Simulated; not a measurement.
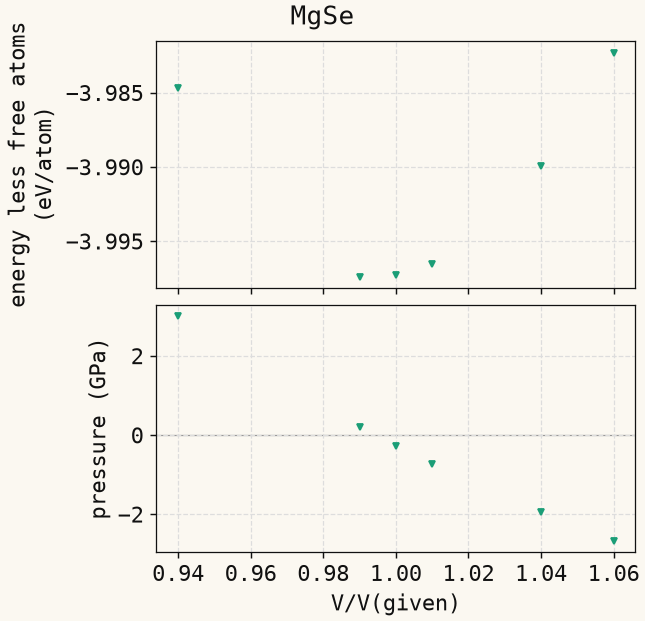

The figure shows the energy less free atoms and pressure against V/V(given) for MgSe, space group P6_3mc (No. 186).

Cell as given: a = 4.221 Å, b = 4.221 Å, c = 6.817 Å, α = 90.00°, β = 90.00°, γ = 120.00°; 4 atoms.

How it was computed, with an electronic-structure code: periodic Kohn-Sham DFT of a crystal at fixed atoms, scaled to the stated factor times the given cell; pressure positive in compression, energy less spherical unpolarised free atoms. Level: PBEsol.

method all-electron LAPW; relativity scalar; k mesh 7×7×4; occupations Fermi–Dirac; smearing width 0.01 eV; basis error target 0.5 (meV/atom); nucleus Gaussian.

V(given) is 26.30 Å³/atom.

The points at V/V(given) 0.96, 0.98 and 1.02 are left out of the plot. What values does the calculation give there?

```tsv
V/V(given)	energy less free atoms (eV/atom)	pressure (GPa)
0.96	-3.9926	1.796
0.98	-3.9966	0.713
1.02	-3.9950	-1.148
```

Keep in mind: the atomic fractions, and in a volume scan the shape, are frozen while scaling, which makes layered, chain and framework solids too stiff.

Time and hardware: 9 timed runs behind this (inputs of 4 atoms) took 57 to 80 s of wall time each (median 60 s), on one thread of Arm Neoverse V1. Launch command: `dft run input.yaml --threads 1 --pin off --max-ram 6144MiB --backend cpu --events-out ev --progress --plain --runs-dir out`. The hosts were shared, so the times are rough. The program was a development build.
